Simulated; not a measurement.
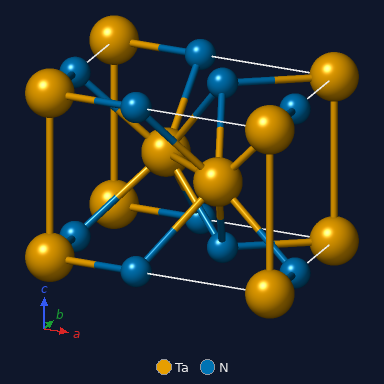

System: TaN, space group P-62m (No. 189). The picture shows the conventional cell.

Structure:
```cif
data_structure
_symmetry_space_group_name_H-M 'P 1'
_symmetry_Int_Tables_number 1
_cell_length_a 5.1996
_cell_length_b 5.1996
_cell_length_c 2.9104
_cell_angle_alpha 90.000
_cell_angle_beta 90.000
_cell_angle_gamma 120.000
_cell_volume 68.14
loop_
_atom_site_label
_atom_site_type_symbol
_atom_site_fract_x
_atom_site_fract_y
_atom_site_fract_z
_atom_site_occupancy
Ta1 Ta 0.33333 0.66667 0.50000 1
Ta2 Ta 0.66667 0.33333 0.50000 1
Ta3 Ta 0.00000 0.00000 0.00000 1
N1 N 0.39240 0.00000 0.00000 1
N2 N 0.60760 0.60760 0.00000 1
N3 N 0.00000 0.39240 0.00000 1
```

Computed with an electronic-structure code: volume, enthalpy and cell of a crystal along a series of hydrostatic pressures at zero temperature, keeping its symmetry; changes are against the given cell; the k mesh follows the cell and the gap; plane waves with PAW datasets, Γ-centred k mesh. Level: r2SCAN, no spin polarisation.

- wave cutoff: 500 eV
- occupations: Gaussian
- k mesh at zero pressure: 12×12×12
- smearing width at zero pressure: 0.1 eV

The change of b equals the change of a.

Describe the result: the volume change and change of a against applied pressure. The applied pressure takes the values −3, 0, 3, 8, 15, 30, 60 GPa.

The volume change falls from 0.94 % at applied pressure −3 GPa to −12.88 % at 60 GPa. The change of a falls from 0.33 % at applied pressure −3 GPa to −4.80 % at 60 GPa. The solid is metallic at every point.

```tsv
applied pressure (GPa)	volume change (%)	change of a (%)
-3	0.94	0.33
0	0.00	0.00
3	-0.90	-0.32
8	-2.31	-0.82
15	-4.12	-1.48
30	-7.53	-2.74
60	-12.88	-4.80
```

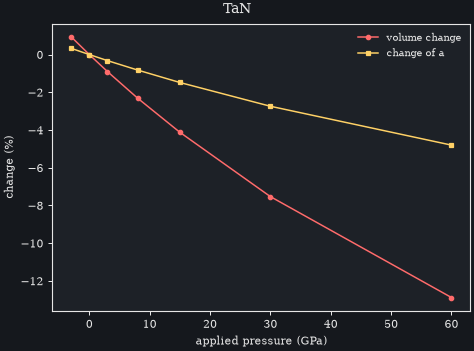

Timing: 7 timed runs behind this (inputs of 6 atoms) needed 2.1 to 2.9 min of wall time each (median 2.3 min), on one thread of Intel Xeon 6975P-C (Granite Rapids). For example: r2SCAN cell relaxation, 2.3 min. Launch command: `dft run input.yaml --threads 1 --pin off --max-ram 2560MiB --backend cpu --events-out ev --progress --plain --runs-dir out`. The hosts were shared, so the times are rough. The program was a development build.
